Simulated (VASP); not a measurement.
**Run report: MnSi, geometry relaxation (part 5 of 5)**

The same run, continued: MnSi (P2₁3, 8 atoms in the cell); Kohn-Sham DFT of a periodic cell, LDA, VASP PAW LDA potentials, recommended, spin-polarised (VASP 6.6.1); cutoff 600 eV, 8×8×8 k-mesh, methfessel-paxton of 0.1 eV, collinear spins. The structure derives from an entry of the Crystallography Open Database.

Geometry of the input (Å; fractional positions):
```
4.5480  0.0000  0.0000
0.0000  4.5480  0.0000
0.0000  0.0000  4.5480
Mn 0.1380  0.1380  0.1380
Mn 0.3620  0.8620  0.6380
Mn 0.6380  0.3620  0.8620
Mn 0.8620  0.6380  0.3620
Si 0.8460  0.8460  0.8460
Si 0.6540  0.1540  0.3460
Si 0.3460  0.6540  0.1540
Si 0.1540  0.3460  0.6540
```

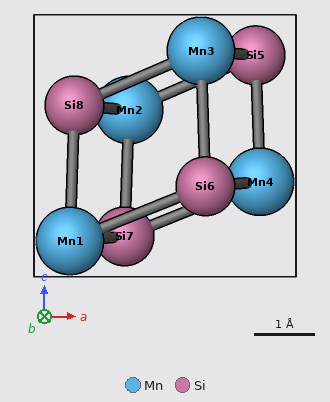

*The geometry at step 4 of the log (ball-and-stick view of the cell of the calculation, along the b axis; atoms are numbered from 1 in the order of the input).*

### CONTCAR
```
MnSi
   1.00000000000000
     4.4215304473792019   -0.0000000000000000   -0.0000000000000000
     0.0000000000000000    4.4215304473792019    0.0000000000000000
    -0.0000000000000000    0.0000000000000000    4.4215304473792019
  Mn              Si
     4     4
Direct
     0.1377464727024001    0.1377464727024001    0.1377464727024001
     0.3622535272975999    0.8622535272975996    0.6377464727024004
     0.6377464727024004    0.3622535272975999    0.8622535272975996
     0.8622535272975996    0.6377464727024004    0.3622535272975999
     0.8455423653000605    0.8455423653000605    0.8455423653000605
     0.6544576346999395    0.1544576346999395    0.3455423653000604
     0.3455423653000604    0.6544576346999395    0.1544576346999395
     0.1544576346999395    0.3455423653000604    0.6544576346999395

  0.00000000E+00  0.00000000E+00  0.00000000E+00
  0.00000000E+00  0.00000000E+00  0.00000000E+00
  0.00000000E+00  0.00000000E+00  0.00000000E+00
  0.00000000E+00  0.00000000E+00  0.00000000E+00
  0.00000000E+00  0.00000000E+00  0.00000000E+00
  0.00000000E+00  0.00000000E+00  0.00000000E+00
  0.00000000E+00  0.00000000E+00  0.00000000E+00
  0.00000000E+00  0.00000000E+00  0.00000000E+00
```

### Trajectory as extended XYZ (Å, eV, eV/Å), 9 frames, from step=0 to step=8
```
8
Lattice="4.5480 0.0000 0.0000 0.0000 4.5480 0.0000 0.0000 0.0000 4.5480" Properties=species:S:1:pos:R:3:forces:R:3 step=0 energy=-68.37945
Mn    0.6276    0.6276    0.6276   -0.2005  -0.2005  -0.2005
Mn    1.6464    3.9204    2.9016    0.2005   0.2005  -0.2005
Mn    2.9016    1.6464    3.9204   -0.2005   0.2005   0.2005
Mn    3.9204    2.9016    1.6464    0.2005  -0.2005   0.2005
Si    3.8476    3.8476    3.8476   -0.0757  -0.0757  -0.0757
Si    2.9744    0.7004    1.5736    0.0757   0.0757  -0.0757
Si    1.5736    2.9744    0.7004   -0.0757   0.0757   0.0757
Si    0.7004    1.5736    2.9744    0.0757  -0.0757   0.0757
8
Lattice="4.2888 0.0000 0.0000 0.0000 4.2888 -0.0000 0.0000 0.0000 4.2888" Properties=species:S:1:pos:R:3:forces:R:3 step=1 energy=-68.10461
Mn    0.5827    0.5827    0.5827    0.4295   0.4295   0.4295
Mn    1.5617    3.7061    2.7272   -0.4295  -0.4295   0.4295
Mn    2.7272    1.5617    3.7061    0.4295  -0.4295  -0.4295
Mn    3.7061    2.7272    1.5617   -0.4295   0.4295  -0.4295
Si    3.6249    3.6249    3.6249    0.0730   0.0730   0.0730
Si    2.8083    0.6639    1.4805   -0.0730  -0.0730   0.0730
Si    1.4805    2.8083    0.6639    0.0730  -0.0730  -0.0730
Si    0.6639    1.4805    2.8083   -0.0730   0.0730  -0.0730
8
Lattice="4.4307 0.0000 0.0000 0.0000 4.4307 -0.0000 0.0000 0.0000 4.4307" Properties=species:S:1:pos:R:3:forces:R:3 step=2 energy=-68.75655
Mn    0.6075    0.6075    0.6075    0.0392   0.0392   0.0392
Mn    1.6079    3.8232    2.8228   -0.0392  -0.0392   0.0392
Mn    2.8228    1.6079    3.8232    0.0392  -0.0392  -0.0392
Mn    3.8232    2.8228    1.6079   -0.0392   0.0392  -0.0392
Si    3.7469    3.7469    3.7469   -0.0150  -0.0150  -0.0150
Si    2.8992    0.6838    1.5315    0.0150   0.0150  -0.0150
Si    1.5315    2.8992    0.6838   -0.0150   0.0150   0.0150
Si    0.6838    1.5315    2.8992    0.0150  -0.0150   0.0150
8
Lattice="4.4232 0.0000 0.0000 0.0000 4.4232 -0.0000 0.0000 0.0000 4.4232" Properties=species:S:1:pos:R:3:forces:R:3 step=3 energy=-68.75852
Mn    0.6062    0.6062    0.6062    0.0568   0.0568   0.0568
Mn    1.6054    3.8170    2.8178   -0.0568  -0.0568   0.0568
Mn    2.8178    1.6054    3.8170    0.0568  -0.0568  -0.0568
Mn    3.8170    2.8178    1.6054   -0.0568   0.0568  -0.0568
Si    3.7404    3.7404    3.7404   -0.0114  -0.0114  -0.0114
Si    2.8944    0.6828    1.5288    0.0114   0.0114  -0.0114
Si    1.5288    2.8944    0.6828   -0.0114   0.0114   0.0114
Si    0.6828    1.5288    2.8944    0.0114  -0.0114   0.0114
8
Lattice="4.4207 0.0000 0.0000 0.0000 4.4207 -0.0000 0.0000 0.0000 4.4207" Properties=species:S:1:pos:R:3:forces:R:3 step=4 energy=-68.75837
Mn    0.6057    0.6057    0.6057    0.0625   0.0625   0.0625
Mn    1.6046    3.8150    2.8161   -0.0625  -0.0625   0.0625
Mn    2.8161    1.6046    3.8150    0.0625  -0.0625  -0.0625
Mn    3.8150    2.8161    1.6046   -0.0625   0.0625  -0.0625
Si    3.7383    3.7383    3.7383   -0.0102  -0.0102  -0.0102
Si    2.8928    0.6824    1.5279    0.0102   0.0102  -0.0102
Si    1.5279    2.8928    0.6824   -0.0102   0.0102   0.0102
Si    0.6824    1.5279    2.8928    0.0102  -0.0102   0.0102
8
Lattice="4.4244 0.0000 0.0000 0.0000 4.4244 0.0000 -0.0000 0.0000 4.4244" Properties=species:S:1:pos:R:3:forces:R:3 step=5 energy=-68.75939
Mn    0.6090    0.6090    0.6090    0.0064   0.0064   0.0064
Mn    1.6032    3.8155    2.8212   -0.0064  -0.0064   0.0064
Mn    2.8212    1.6032    3.8155    0.0064  -0.0064  -0.0064
Mn    3.8155    2.8212    1.6032   -0.0064   0.0064  -0.0064
Si    3.7410    3.7410    3.7410    0.0040   0.0040   0.0040
Si    2.8956    0.6834    1.5288   -0.0040  -0.0040   0.0040
Si    1.5288    2.8956    0.6834    0.0040  -0.0040  -0.0040
Si    0.6834    1.5288    2.8956   -0.0040   0.0040  -0.0040
8
Lattice="4.4238 0.0000 0.0000 0.0000 4.4238 0.0000 -0.0000 0.0000 4.4238" Properties=species:S:1:pos:R:3:forces:R:3 step=6 energy=-68.75943
Mn    0.6085    0.6085    0.6085    0.0144   0.0144   0.0144
Mn    1.6035    3.8154    2.8204   -0.0144  -0.0144   0.0144
Mn    2.8204    1.6035    3.8154    0.0144  -0.0144  -0.0144
Mn    3.8154    2.8204    1.6035   -0.0144   0.0144  -0.0144
Si    3.7406    3.7406    3.7406    0.0019   0.0019   0.0019
Si    2.8952    0.6833    1.5286   -0.0019  -0.0019   0.0019
Si    1.5286    2.8952    0.6833    0.0019  -0.0019  -0.0019
Si    0.6833    1.5286    2.8952   -0.0019   0.0019  -0.0019
8
Lattice="4.4206 -0.0000 -0.0000 0.0000 4.4206 0.0000 -0.0000 0.0000 4.4206" Properties=species:S:1:pos:R:3:forces:R:3 step=7 energy=-68.75961
Mn    0.6093    0.6093    0.6093   -0.0036  -0.0036  -0.0036
Mn    1.6010    3.8113    2.8196    0.0036   0.0036  -0.0036
Mn    2.8196    1.6010    3.8113   -0.0036   0.0036   0.0036
Mn    3.8113    2.8196    1.6010    0.0036  -0.0036   0.0036
Si    3.7378    3.7378    3.7378    0.0067   0.0067   0.0067
Si    2.8931    0.6828    1.5275   -0.0067  -0.0067   0.0067
Si    1.5275    2.8931    0.6828    0.0067  -0.0067  -0.0067
Si    0.6828    1.5275    2.8931   -0.0067   0.0067  -0.0067
8
Lattice="4.4215 -0.0000 -0.0000 0.0000 4.4215 0.0000 -0.0000 0.0000 4.4215" Properties=species:S:1:pos:R:3:forces:R:3 step=8 energy=-68.75965
Mn    0.6090    0.6090    0.6090    0.0014   0.0014   0.0014
Mn    1.6017    3.8125    2.8198   -0.0014  -0.0014   0.0014
Mn    2.8198    1.6017    3.8125    0.0014  -0.0014  -0.0014
Mn    3.8125    2.8198    1.6017   -0.0014   0.0014  -0.0014
Si    3.7386    3.7386    3.7386    0.0052   0.0052   0.0052
Si    2.8937    0.6829    1.5278   -0.0052  -0.0052   0.0052
Si    1.5278    2.8937    0.6829    0.0052  -0.0052  -0.0052
Si    0.6829    1.5278    2.8937   -0.0052   0.0052  -0.0052
```

Time and hardware: the LDA cell relaxation behind this (8 atoms in its input) needed 11 min (wall time) on 4 MPI ranks of Intel Xeon Platinum 8488C (Sapphire Rapids). Launch command: `mpirun -np 4 vasp_std > vasp.out`. The host was shared with other jobs, which can slow a run.
